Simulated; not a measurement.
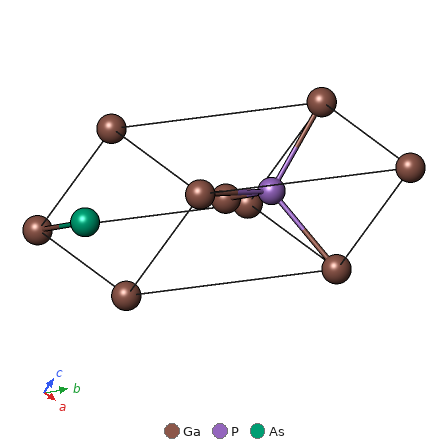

System: Ga₂AsP, space group R3m (No. 160). The picture shows the cell.

Starting cell:
```yaml
crystal:
  lattice:
    - [1.96511, 1.13456, 6.41726]
    - [-1.96511, 1.13456, 6.41726]
    - [0.00000, -2.26911, 6.41726]
  atoms:
    - { symbol: Ga, position: [0.99756, 0.99756, 0.99756] }
    - { symbol: Ga, position: [0.50249, 0.50249, 0.50249] }
    - { symbol: P, position: [0.62502, 0.62502, 0.62502] }
    - { symbol: As, position: [0.12493, 0.12493, 0.12493] }
```

Computed with an electronic-structure code: biaxial strain in the xy plane and strain along z of a crystal, fractional coordinates fixed, by plane-wave density functional theory with PAW datasets, free energies less that of the undisturbed cell. Level: LDA, no spin polarisation.

wave cutoff 420 eV; k mesh 12×12×12; occupations Gaussian; smearing width 0.05 eV; k shift (0, 0, 0) (mesh steps); start as given.

What does the calculation give for the map of the energy change over strain zz and strain xx = yy? The grid: strain zz −0.05, 0, 0.05 ; strain xx = yy −0.05, 0, 0.05.

At the origin the energy is lower than all eight neighbouring grid points, so a minimum lies at or close to the given structure. The energy change is least, 0 meV/atom, at strain zz of 0 and strain xx = yy of 0, and largest, 140 meV/atom, at strain zz of 0.05 and strain xx = yy of 0.05. Near the origin the softest direction lies along strain zz, turned by about 10° so that strain xx = yy takes the opposite sign; the curvature across the valley is 2.4 times that along it.

Energy change (meV/atom); rows strain xx = yy, columns strain zz:
```tsv
	-0.05	0	0.05
-0.05	80	43	69
0	18	0	41
0.05	95	89	140
```

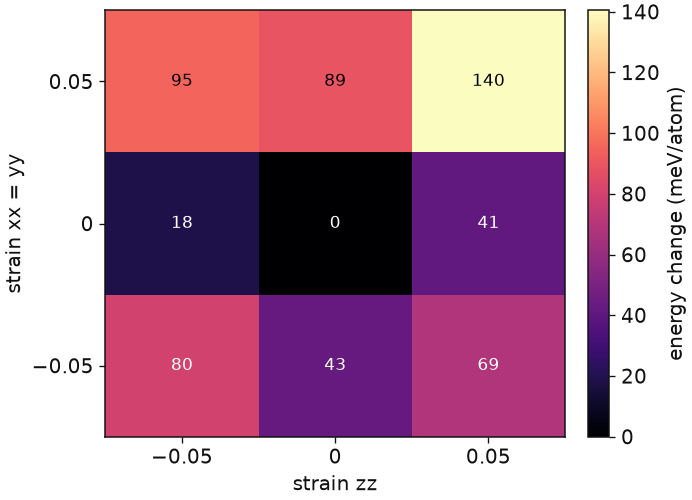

Note: gap closes along the scan on a mesh chosen for the insulator; reference crystal is not relaxed.

Time and hardware: 9 of the runs behind this (LDA single point; inputs of 4 atoms) needed 82 s to 2.4 min of wall time each (median 1.7 min), on one thread of AMD EPYC (Zen 3). Launch command: `dft run input.yaml --threads 1 --pin off --max-ram 2560MiB --backend cpu --events-out ev --progress --plain --runs-dir out`. The hosts were shared, so the times are rough. The program was a development build.
